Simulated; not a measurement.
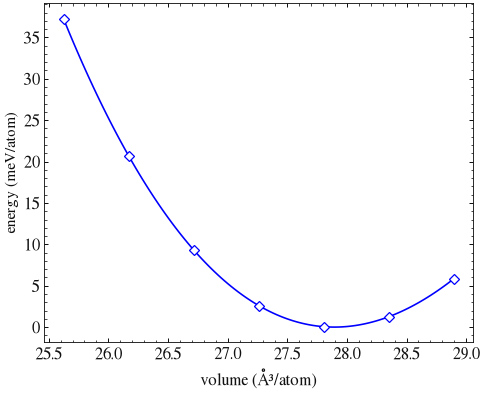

The picture above shows the energy against volume for Se, space group P3_121 (No. 152).

Structure:
```cif
data_structure
_symmetry_space_group_name_H-M 'P 1'
_symmetry_Int_Tables_number 1
_cell_length_a 4.3662
_cell_length_b 4.3662
_cell_length_c 4.9536
_cell_angle_alpha 90.000
_cell_angle_beta 90.000
_cell_angle_gamma 120.000
_cell_volume 81.78
loop_
_atom_site_label
_atom_site_type_symbol
_atom_site_fract_x
_atom_site_fract_y
_atom_site_fract_z
_atom_site_occupancy
Se1 Se 0.77460 0.77460 0.00000 1
Se2 Se 0.00000 0.22540 0.66667 1
Se3 Se 0.22540 0.00000 0.33333 1
```

Calculation: plane-wave DFT, no spin polarisation; energies at scaled volumes of the given cell, shape and fractions fixed, counted from the fit's minimum, third-order Birch-Murnaghan fit. Level: r2SCAN.

```csv
setting,value
k mesh,7×7×6
occupations,Fermi–Dirac
smearing width,0.05 eV
potentials,built-in PAW
wave cutoff,500 eV
density cutoff,2000 eV
```

This calculation gives: equilibrium volume 27.89 Å³/atom and bulk modulus 55.4 GPa.

Now the level changes from r2SCAN to PBE. The second calculation uses wave cutoff 420.0 eV. What happens?

The equilibrium volume rises from 27.89 to 28.66 Å³/atom (+2.8 %) and the bulk modulus falls from 55.4 to 49.7 GPa (−10 %).

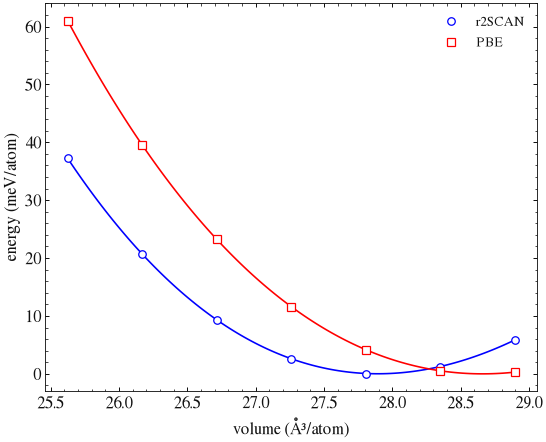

The two results together.

For both, limits of the calculation: shape and atomic fractions are frozen while scaling, which makes layered, chain and framework solids too stiff.

V0 and the bulk modulus come from third-order Birch–Murnaghan fits.

Wall-clock times with 3 atoms in the input: PBE single point (7 runs), 4.4 to 7.2 s each; r2SCAN single point (7 runs), 9.6 to 15 s each; PBE equation of state, 37 s; r2SCAN equation of state, 78 s. They ran on 2 threads of Arm Neoverse V1. Each time covers all that its run computed. The hosts were shared, so the times are rough. The program was a development build.
